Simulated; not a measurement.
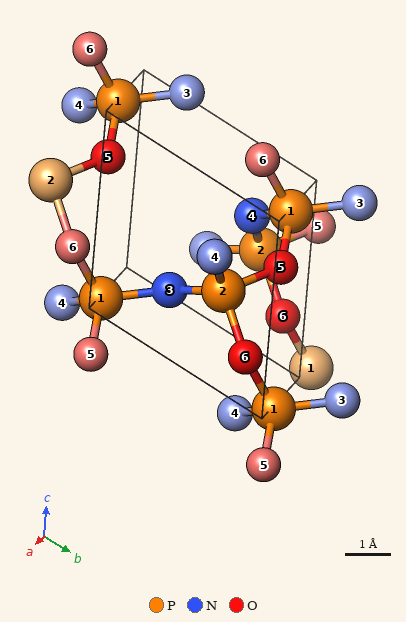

Figure 1. The structure (ball-and-stick view of the cell of the calculation, seen slightly off an axis; neighbours outside the cell are drawn fainter; atoms are numbered from 1 in the order of the input). Near neighbours in the crystal (not all of them lie inside the picture): P has 2 N at 1.56 Å and 2 O at 1.60 Å; N has 2 P at 1.56 Å; O has 2 P at 1.60 Å.

**PNO: band-structure calculation**

System: PNO (6 atoms in the cell).
Method: DFT, r2SCAN+rVV10, plane waves, PAW, no spin polarisation.

The structure derives from a Materials Project entry. The geometry comes from this level: r2scan-rvv10. Figures and captions count atoms from 1; the log counts them from 0 in places.

### The input
```yaml
crystal:
  lattice:
    - [3.2415979708, -3.2534633761, 0.0045914542]
    - [3.2415979708, 3.2534633761, 0.0045914542]
    - [-2.9900954185, 0.0, 3.4880832091]
  atoms:
    - { symbol: P, position: [0.7302681016, 0.0102892057, 0.0003071984] }
    - { symbol: P, position: [0.0102892057, 0.7302681016, 0.5003071984] }
    - { symbol: "N", position: [0.735215013, 0.3829695339, 0.2518263997] }
    - { symbol: "N", position: [0.3829695339, 0.735215013, 0.7518263997] }
    - { symbol: O, position: [0.8817850455, 0.0094731002, 0.7478664019] }
    - { symbol: O, position: [0.0094731002, 0.8817850455, 0.2478664019] }
kpoints:
  mp_grid: { grid: [8, 8, 8] }
  band_path:
    path:
      - [0.0, 0.0, 0.0]
      - [0.0, 0.0, -0.5]
      - [-0.28621831, 0.28621831, -0.5]
      - [0.28621831, 0.71378169, -0.5]
      - [0.5, 0.5, -0.5]
      - [-0.5, 0.5, 0.0]
      - [0.0, 0.5, -0.5]
      - [0.0, 0.5, 0.0]
    npoints: 1
hamiltonian:
  xc: r2scan
  dispersion: rvv10
scf:
  occupations: { method: fermi_dirac, width: 0.03 }
  n_extra_bands: 5
output:
  forces: true
  stress: true
  eigenvalues: true
```

Machine: 2 threads of Arm Neoverse V2, 24 GiB of memory available, shared host.

Run as:
```bash
dft run input.yaml --threads 2 --pin off --max-ram 2211MiB --backend cpu --events-out ev --progress --plain --runs-dir out
```

### What the program printed
```
scf.n_extra_bands = 5 over 16 filled bands (N_el = 32.0): the run solves 21 bands
Engine: dft, aarch64-unknown-linux-gnu
Pseudopotentials: kind: paw
Pseudopotential: P, paw, valence charge 5, recommended cutoff 500 eV (meta_gga), P.paw
Pseudopotential: N, paw, valence charge 5, recommended cutoff 500 eV (meta_gga), N.paw
Pseudopotential: O, paw, valence charge 6, recommended cutoff 500 eV (meta_gga), O.paw
Functional definition: r2SCAN+rVV10
  parameter k0 = 0.174
  parameter k1 = 0.065
  parameter a1 = 4.9479
  exchange = r2scan_x(k0 = k0, k1 = k1, a1 = a1)
  correlation = r2scan_c + rvv10(11.95, 0.0093)
Crystal: 6 atoms, lattice volume = 73.663 Å³
Basis set: ecut = 500 eV, 1871 PW (Γ), exchange–correlation on 160×160×160 points (64 copies of the dense FFT grid, shifted against one another)
Bands: 21, of which v1, the nominal top of the filled ones, is band 16 counted from 1 (15 counted from 0)
Symmetry: 2 space group operations
Space group: Cc (ITA 9), of the structure as read, at distance tolerance 4.2e-5 Å
k-points: 150 of 512 (time reversal used)
Non-local potential: P, projectors of the file, l = 0: 2, l = 1: 2, l = 2: 2
Non-local potential: N, projectors of the file, l = 0: 2, l = 1: 2, l = 2: 1
Non-local potential: O, projectors of the file, l = 0: 2, l = 1: 2, l = 2: 1
PAW form: soft (Blöchl's): semilocal exchange-correlation on the pseudo side does not see the compensation charge
rVV10 density: all electrons in the spheres
PAW frozen core: P, regenerated for the run's functional (the file was generated under x = pbe(κ = 0.804, μ = 0.2195149727645171), c = pbe(β = 0.06672455060314922))
PAW frozen core: N, regenerated for the run's functional (the file was generated under x = pbe(κ = 0.804, μ = 0.2195149727645171), c = pbe(β = 0.06672455060314922))
PAW frozen core: O, regenerated for the run's functional (the file was generated under x = pbe(κ = 0.804, μ = 0.2195149727645171), c = pbe(β = 0.06672455060314922))
PAW one-centre angular grid: P, 302 points (default); XC on 160 Gauss nodes
PAW one-centre angular grid: N, 302 points (default); XC on 160 Gauss nodes
PAW one-centre angular grid: O, 302 points (default); XC on 160 Gauss nodes
Initial density: superposition of atomic densities (neutral atoms: chi_scale 0, normalization atom), corrected by the library's trained network
Initial wavefunctions: pseudopotential atomic-orbital guess
Functional: x = r2scan, c = r2scan + rvv10(b = 11.95, C = 0.0093); τ floored in thin density (d = 2e-4 eV/Å³)
SCF iter   1: F=—  HF=-3425.408456 eV  |F-HF|=—  |Δ(HF+E_count)|=         —  Δρ=8.25e-3  dr2=4.48e-2  dr2_τ=7.44e-1  ethr=1.77e-3  ⟨swp⟩=7.6  Hψ=21402  notcnv=0
preconditioner: auto → none  [insulator: Δε(μ)=5.758 eV  Ē_g=16.943 eV  σ=0.030 eV  W_gap=1.00  n_scr=14 (ndim 8)  ℏωp=24.5 eV  f_vac=0.127  D(μ)=0.00/eV (n_scr^D=0)  ε∞_Penn≈3.1]
SCF iter   2: F=—  HF=-3425.541522 eV  |F-HF|=—  |Δ(HF+E_count)|=   1.33e-1  Δρ=5.03e-3  dr2=8.11e-3  dr2_τ=1.05e-3  ethr=1.40e-4  ⟨swp⟩=3.2  Hψ=7983  notcnv=0  defer=150
SCF iter   3: F=—  HF=-3425.541589 eV  |F-HF|=—  |Δ(HF+E_count)|=   6.65e-5  Δρ=2.00e-3  dr2=2.24e-3  dr2_τ=3.45e-4  ethr=2.53e-5  ⟨swp⟩=2.9  Hψ=7356  notcnv=0  defer=150
SCF iter   4: F=—  HF=-3425.541160 eV  |F-HF|=—  |Δ(HF+E_count)|=   4.29e-4  Δρ=6.46e-4  dr2=2.07e-4  dr2_τ=4.73e-5  ethr=7.01e-6  ⟨swp⟩=2.4  Hψ=6280  notcnv=0  defer=150
SCF iter   5: F=—  HF=-3425.541117 eV  |F-HF|=—  |Δ(HF+E_count)|=   4.24e-5  Δρ=2.00e-4  dr2=8.72e-6  dr2_τ=1.62e-6  ethr=6.48e-7  ⟨swp⟩=2.9  Hψ=5037  notcnv=0  defer=150
SCF iter   6: F=—  HF=-3425.541122 eV  |F-HF|=—  |Δ(HF+E_count)|=   4.83e-6  Δρ=5.30e-5  dr2=1.19e-6  dr2_τ=1.50e-7  ethr=2.72e-8  ⟨swp⟩=2.2  Hψ=5387  notcnv=0  defer=150
SCF iter   7: F=-3425.541123 eV  HF=-3425.541122 eV  |F-HF|=1.92e-8  |Δ(HF+E_count)|=   3.59e-7  Δρ=1.09e-5  dr2=2.09e-8  dr2_τ=3.55e-9  ethr=3.13e-10  ⟨swp⟩=12.3  Hψ=19748  notcnv=0
SCF 1 converged in 7 iterations: F = -3425.541123 eV  dr2 = 2.09e-8
  greatest PAW one-centre occupation: 0.872 electrons in one spin orbital (limit 2), on the O atom at site 5 (counted from 0), in its partial waves of l = 0
NSCF: frozen V_eff on 8 k-points
SCF converged after 7 iterations
Free energy (F): -3425.541123 eV
Harris-Foulkes:  -3425.541122 eV  (|F-HF|=1.92e-8)
Internal energy: -3425.541123 eV  (E = F + TS)
E sigma→0 (E₀):  -3425.541123 eV
Fermi energy:    7.021891 eV
--- Per-component energies (eV) ---
  E_band       = -144.592849
  E_kinetic    = 785.604233
  E_local      = -1820.532962  (includes V_loc(G=0)·N_el)
  E_nonlocal   = 245.326466
  E_hartree    = 632.794766
  E_xc         = -385.841172
  E_vxc        = -519.772799  (∫ρ·V_xc dr)
  E_paw        = -1731.767015  (= ΣΔE_a)
  E_vpaw       = -132.345331  (= ΣTr[D̂ρ^β])
  E_aug_tail   = 0.001614  (compensation charges beyond the density's cutoff)
  E_vtau       = 31.536533  (kinetic-family band-sum trace: ∫τ·v_τ [+ j·A + Jᵃ·Aᵃ] dr)
  E_ewald      = -1150.822358
  E_core_change = -0.304695  (= ΣΔE_core)
  E_smearing   = -0.000000  (= −TS)
  E_closure    = 0.000000  (closes the sum)
  Σ components = -3425.541123   (vs F -3425.541123, Δ=0.00e0)
--- Forces (eV/Å), atoms counted from 1 ---
  atom   1  P     -0.00029470    -0.00046799     0.00141045
  atom   2  P     -0.00029470     0.00046799     0.00141045
  atom   3  N      0.00059346     0.00085600     0.00017377
  atom   4  N      0.00059346    -0.00085600     0.00017377
  atom   5  O     -0.00029031     0.00037349    -0.00157985
  atom   6  O     -0.00029031    -0.00037349    -0.00157985
  max |Σ_I F_I| component: 1.69e-5 eV/Å
--- Stress (GPa, compression-positive) ---
        0.014549      -0.000000      -0.006084
       -0.000000       0.014022       0.000000
       -0.006091       0.000000       0.005693
  P = ⅓ Tr σ = 0.0114 GPa (0.114 kbar)
--- Band table (eV; the first three rows and the last of 150) ---
  k-point 0: bands = ["-19.3751", "-16.9272", "-13.1552", "-11.4151", "-9.8670", "-4.8944", "-4.5198", "-3.7335", "-0.9063", "-0.0265", "0.5057", "1.0880", "2.2496", "2.3136", "3.4913", "3.5377", "9.8843", "10.2416", "12.8477", "13.5714", "13.8175"]
  k-point 1: bands = ["-19.2986", "-17.0432", "-13.1530", "-11.7432", "-9.3811", "-4.8766", "-4.3971", "-3.7958", "-0.8684", "-0.0860", "0.4481", "0.9214", "2.1857", "2.2591", "3.4310", "3.4961", "10.1277", "10.6207", "12.5651", "13.3686", "13.7049"]
  k-point 2: bands = ["-19.0755", "-17.3605", "-13.1339", "-12.2478", "-8.4311", "-5.0016", "-4.0782", "-3.8231", "-0.7858", "-0.2221", "0.2242", "0.4773", "2.0401", "2.1910", "3.3308", "3.4159", "10.7257", "11.5356", "12.2492", "13.1091", "13.3306"]
  k-point 149: bands = ["-18.2746", "-18.2746", "-12.8653", "-12.8653", "-6.7653", "-6.7653", "-3.3794", "-3.3794", "-0.8026", "-0.8026", "0.0030", "0.0030", "2.8374", "2.8374", "3.1741", "3.1741", "11.4076", "11.4076", "12.6567", "12.6567", "14.3776"]
```

### File bands.tsv
```
# k_distance	band_0	band_1	band_2	band_3	band_4	band_5	band_6	band_7	band_8	band_9	band_10	band_11	band_12	band_13	band_14	band_15	band_16	band_17	band_18	band_19	band_20
# fermi_ev = 7.021891
# lock_threshold_ev = 1e-6
# [0, 0, 0] at k_distance = 0.000000
# [0, 0, -0.5] at k_distance = 0.899573
# [-0.28621831, 0.28621831, -0.5] at k_distance = 1.452326
# [0.28621831, 0.71378169, -0.5] at k_distance = 2.734931
# [0.5, 0.5, -0.5] at k_distance = 3.147793
# [-0.5, 0.5, 0] at k_distance = 4.517729
# [0, 0.5, -0.5] at k_distance = 5.356478
# [0, 0.5, 0] at k_distance = 6.256051
# levels_relative_to = fermi_ev
# free_energy_ev = -3425.541123
# largest_residual_norms_ev = 1.007e-3 1.490e-3 1.501e-3 3.162e-4 4.328e-4 5.251e-4 4.604e-4 4.195e-4 7.912e-4 7.366e-4 5.903e-4 6.617e-4 1.180e-3 1.504e-3 1.564e-3 1.398e-3 8.963e-4 1.819e-3 1.320e-3 1.564e-3 2.418e-3
0.000000	-26.396963	-23.949130	-20.177126	-18.436989	-16.888862	-11.916319	-11.541701	-10.755382	-7.928222	-7.048435	-6.516163	-5.933929	-4.772288	-4.708278	-3.530630	-3.484179	2.862429	3.219683	5.825840	6.549493	6.795630
0.899573	-25.304942	-25.304942	-19.937836	-19.937836	-13.384539	-13.384539	-10.563999	-10.563999	-7.539044	-7.539044	-7.307637	-7.307637	-5.016015	-5.016015	-3.713270	-3.713270	4.725200	4.725200	6.135418	6.135418	6.748600
1.452326	-25.299106	-25.299106	-19.913497	-19.913497	-13.592932	-13.592932	-10.511193	-10.511193	-7.891788	-7.891788	-6.949641	-6.949641	-4.467595	-4.467595	-3.819804	-3.819804	4.342120	4.342120	5.962836	5.962836	7.238845
2.734931	-25.299106	-25.299106	-19.913497	-19.913497	-13.592932	-13.592932	-10.511193	-10.511193	-7.891788	-7.891788	-6.949641	-6.949641	-4.467595	-4.467595	-3.819804	-3.819804	4.342120	4.342120	5.962836	5.962836	7.238845
3.147793	-25.296464	-25.296464	-19.887229	-19.887229	-13.787170	-13.787170	-10.401334	-10.401334	-7.824507	-7.824507	-7.018853	-7.018853	-4.184505	-4.184505	-3.847820	-3.847820	4.385678	4.385678	5.634839	5.634839	7.355735
4.517729	-26.052458	-24.028254	-21.533884	-18.710727	-14.031120	-13.384860	-11.331350	-9.623662	-8.311444	-7.516205	-6.700603	-6.553983	-5.261203	-5.020487	-3.380344	-2.878832	3.682751	4.973001	5.259189	6.334494	6.735990
5.356478	-25.433239	-25.193740	-20.657722	-18.561805	-15.202181	-12.525218	-11.177427	-10.244415	-8.030851	-7.489791	-6.877090	-6.661830	-5.591710	-4.218489	-3.739721	-3.022593	3.613123	4.862854	5.686708	6.613892	6.670790
6.256051	-26.213291	-23.987381	-20.596447	-19.509648	-15.037252	-11.791218	-11.230720	-10.712664	-8.178470	-7.385256	-6.822384	-6.079899	-4.840631	-4.519807	-4.092270	-3.763427	4.193275	4.646503	5.474295	5.954851	6.451838
```

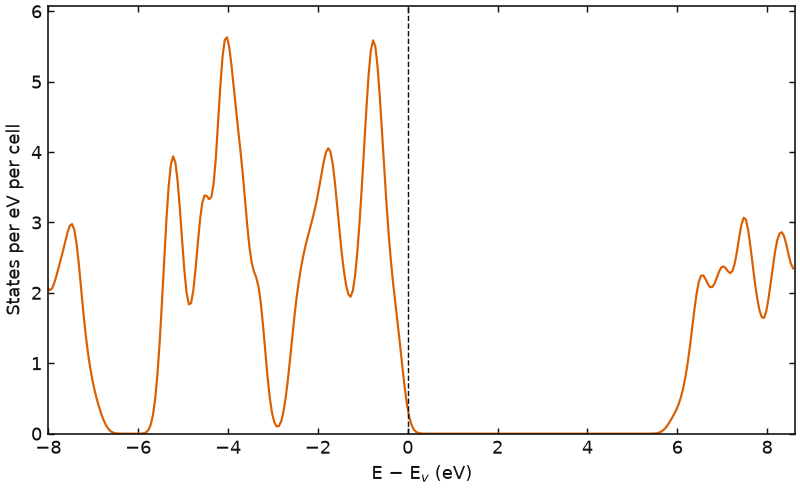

Figure 2. Density of states (the curve is built from the levels of the k mesh with Gaussians 0.3 eV wide, which also blur the band edges), with energies from the valence-band top. There is a gap of 5.74 eV on the k-point mesh. Small ripples come from the finite k-point mesh.

### Key numbers

```json
{"quantity": "outcome", "value": "converged"}
{"quantity": "space group (tolerance 0.01 Å)", "value": "Cc (9)"}
{"quantity": "electrons treated", "value": "32"}
{"quantity": "free energy", "value": "−3425.5411 eV"}
{"quantity": "Fermi energy", "value": "7.022 eV"}
{"quantity": "gap on the k-point mesh", "value": "5.74 eV"}
{"quantity": "pressure", "value": "0.01 GPa"}
{"quantity": "largest force (length of the vector)", "value": "0.002 eV/Å"}
{"quantity": "wall time", "value": "37 s (CPU time 74 s)"}
{"quantity": "peak memory", "value": "0.72 GiB"}
```
